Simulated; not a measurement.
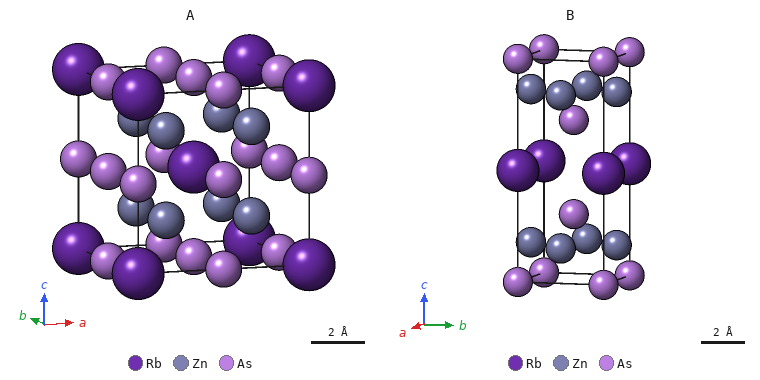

Two structures of RbZn₄As₃, each relaxed to rest (conventional cells in solid outline, small ones repeated, not to one scale). Method: DFT PBE, scalar-relativistic, plane waves, PAW, without spin polarisation.

What structure does each panel show?

A: 16 atoms a cell on a body-centred cubic lattice, Im-3m. B: 8 atoms a cell on a primitive tetragonal lattice, P4/mmm.

Which structure wins energetically, and by what margin?

B is lower, by 668 meV/atom at this level of theory (energies at zero smearing). Volumes: A 20.6, B 23.3 Å³/atom.

One or both may be structure types tried for this composition rather than known phases.

Time and hardware: of two timed runs behind this (PBE cell relaxation), the shorter needed 1.8 min of wall time and the longer 5.7 min, on one thread of Arm Neoverse V1. Shared hosts; development build.
